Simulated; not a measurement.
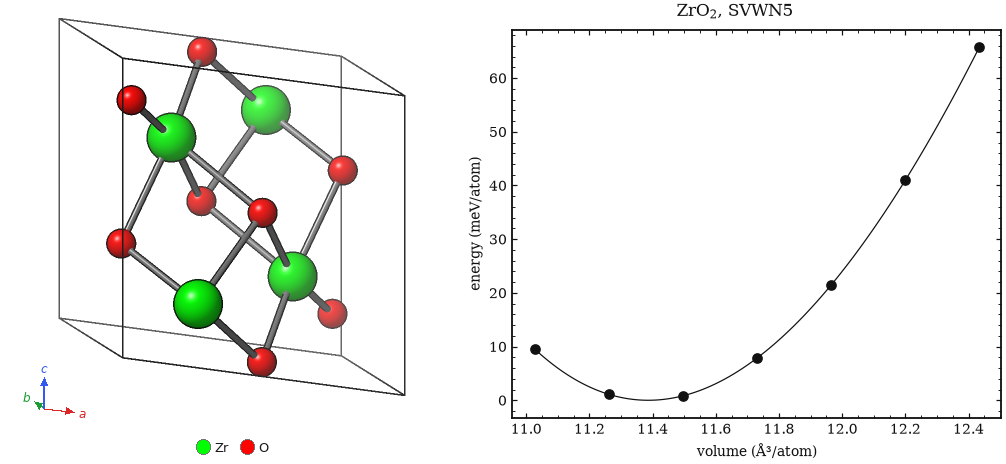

The figure shows the energy against volume for ZrO₂, space group P2_1/c (No. 14). The conventional cell is drawn beside the plot.

Cell as given: a = 5.149 Å, b = 5.202 Å, c = 5.323 Å, α = 90.00°, β = 99.16°, γ = 90.00°; 12 atoms.

How it was computed, with an electronic-structure code: plane-wave DFT, no spin polarisation; energies at scaled volumes of the given cell, shape and fractions fixed, counted from the fit's minimum, third-order Birch-Murnaghan fit. Level: SVWN5.

```
       setting        value
        k mesh        5×5×5
   occupations  Fermi–Dirac
smearing width      0.05 eV
    potentials   built-in PAW
   wave cutoff       420 eV
density cutoff      1680 eV
```

Tabulate the plotted points.

```json
{"volume (Å³/atom)": "11.03", "energy (meV/atom)": "9.55"}
{"volume (Å³/atom)": "11.26", "energy (meV/atom)": "1.11"}
{"volume (Å³/atom)": "11.50", "energy (meV/atom)": "0.84"}
{"volume (Å³/atom)": "11.73", "energy (meV/atom)": "7.84"}
{"volume (Å³/atom)": "11.96", "energy (meV/atom)": "21.43"}
{"volume (Å³/atom)": "12.20", "energy (meV/atom)": "40.94"}
{"volume (Å³/atom)": "12.43", "energy (meV/atom)": "65.71"}
```

Keep in mind: the atomic fractions, and in a volume scan the shape, are frozen while scaling, which makes layered, chain and framework solids too stiff.

Timing: the SVWN5 equation of state behind this (12 atoms in its input) needed 61 s on 2 threads of Arm Neoverse V2. The host was shared with other jobs. The program was a development build.
